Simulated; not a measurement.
System: NbH₂, space group Fm-3m (No. 225).

The given structure:
```
Nb H
1.0
     0.00000    2.28150    2.28150
     2.28150    0.00000    2.28150
     2.28150    2.28150    0.00000
Nb H
1 2
Direct
  0.00000 0.00000 0.00000
  0.25000 0.25000 0.25000
  0.75000 0.75000 0.75000
```

How it was computed, with an electronic-structure code: periodic Kohn-Sham DFT of a crystal at fixed atoms, scaled to the stated factor times the given cell; pressure positive in compression. Level: LDA.

| setting | value |
| --- | --- |
| method | frozen-core PAW |
| relativity | scalar |
| k mesh | 15×15×15 |
| occupations | Fermi–Dirac |
| smearing width | 0.03 eV |
| wave cutoff | 420 eV |
| PAW set | soft_2 |

V(given) is 7.92 Å³/atom.

What does the calculation give for the pressure against V/V(given)? The V/V(given) takes the values 0.96, 0.99, 1.00, 1.02, 1.06.

The pressure falls from −0.8 GPa at V/V(given) 0.96 to −16.7 GPa at 1.06.

```
V/V(given)  pressure (GPa)
      0.96            -0.8
      0.99            -6.4
      1.00            -8.1
      1.02           -11.3
      1.06           -16.7
```

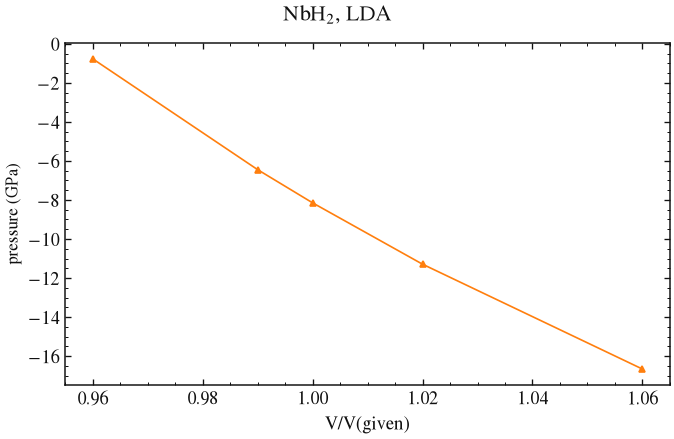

Limits of the calculation: PAW files made with PBE; the volumes run don't bracket the minimum of the energy, so any equilibrium value is extrapolated.

Cost: 5 timed runs behind this (inputs of 3 atoms) needed 2.2 to 23 s of wall time each (median 2.2 s), on one thread of Arm Neoverse V1 or Intel Xeon Platinum 8488C (Sapphire Rapids). Launch command: `dft run input.yaml --threads 1 --pin off --max-ram 4096MiB --backend cpu --events-out ev --progress --plain --runs-dir out`. The hosts were shared, so the times are rough. The program was a development build.
